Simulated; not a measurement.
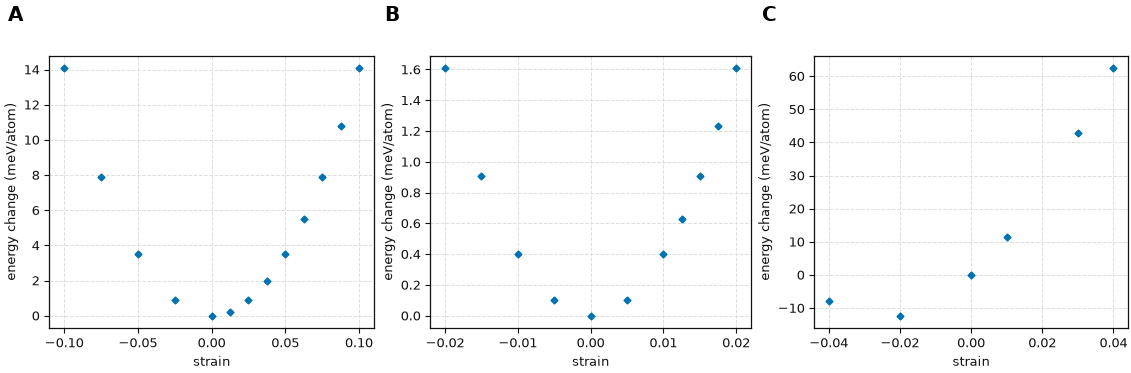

Each panel shows the energy change against strain for one of these solids: KMgH₃, Pm-3m (No. 221), 13.0 Å³/atom, strain pattern [0, 0, 0, 0, 0, 1]; LiAlO₂, R-3m (No. 166), 7.9 Å³/atom, strain pattern [0, 0, 0, 0, 0, 1]; Sr₂ZnN₂, I4/mmm (No. 139), 19.2 Å³/atom, strain pattern [1, 1, 0, 0, 0, 0].

Calculation: homogeneous strain of a crystal along one Voigt pattern with engineering shear, fractional coordinates fixed, by plane-wave density functional theory with PAW datasets, free energies less that of the undisturbed cell, pressure positive in compression; scalar-relativistic. Level: LDA, no spin polarisation.

**Which panel belongs to which solid?**

A is KMgH₃ (energy change from 0.00 meV/atom to 14.09 meV/atom); B is LiAlO₂ (energy change from 0.00 meV/atom to 1.61 meV/atom); C is Sr₂ZnN₂ (energy change from −12.31 meV/atom to 62.47 meV/atom).

For KMgH₃, limits of the calculation: reference crystal is not relaxed.

For LiAlO₂, limits of the calculation: odd k mesh can miss points on the zone edge; reference crystal is not relaxed.

For Sr₂ZnN₂, limits of the calculation: reference crystal is not relaxed.

Timing: 22 of the runs behind this (LDA single point; inputs of 4 to 5 atoms) took 2.2 to 18 s of wall time each (median 8.2 s), on one thread of Arm Neoverse V1 (where recorded). Some hosts were shared, and the program was a development build.
